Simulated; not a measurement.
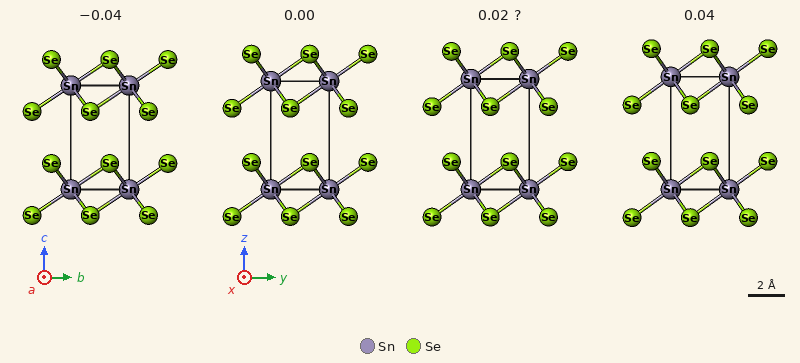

Solid SnSe2 (P-3m1): the cell is strained along z alone, with the atoms kept at their fractional coordinates. x, y and z are the Cartesian axes of the input. The picture is a ball-and-stick view of the cell of the calculation, seen along the a axis.

All numbers below come from an electronic-structure code, DFT PBE, scalar-relativistic, plane waves, PAW. Set-up: plane-wave cutoff 420 eV; k-point mesh 12 × 12 × 6; occupations gaussian; smearing width 0.05 eV; no spin polarisation. Energies (free energies at the smearing named) are counted from the cell as listed in its source, which wasn't relaxed.

| strain | E − E(ref) (meV/atom) |
| --- | --- |
| −0.040 | 54.7 |
| −0.030 | 38.1 |
| −0.020 | 23.5 |
| −0.010 | 10.8 |
| 0.000 | 0.0 |
| 0.010 | −9.0 |
| 0.020 | ? |
| 0.030 | −21.7 |
| 0.035 | −23.7 |
| 0.040 | −25.4 |

> Estimate the missing energy from the other rows, and compare with the calculation.

A straight line between the two neighbours gives −15.4 meV/atom. A cubic through the four nearest rows (0.000, 0.010, 0.030, 0.035) gives, with Lagrange weights, (−0.1429)(0.0) + (0.6000)(−9.0) + (1.0000)(−21.7) + (−0.4571)(−23.7) = −16.3 meV/atom. The calculation gives −16.2 meV/atom, so the cubic is 0.1 meV/atom too low and the straight line 0.8 meV/atom too high, as the curve bends upwards here.

The whole profile:

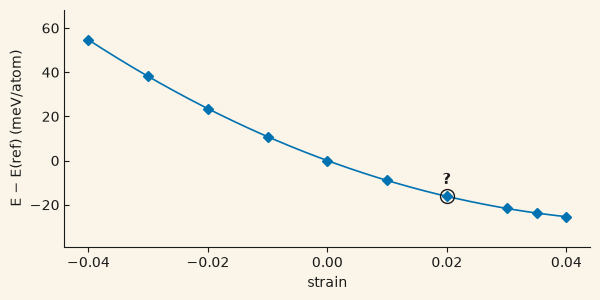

Limits of the set-up: without a dispersion correction the spacing of layers or molecules that only dispersion holds together is unreliable.

Time and hardware: 10 of the runs behind this (PBE single point; inputs of 3 atoms) took 7.7 to 14 s of wall time each (median 8.6 s), on one thread of Arm Neoverse V1 or Arm Neoverse V2. Launch command: `dft run input.yaml --threads 1 --pin off --max-ram 2560MiB --backend cpu --events-out ev --progress --plain --runs-dir out`. The hosts were shared, and the program was a development build.
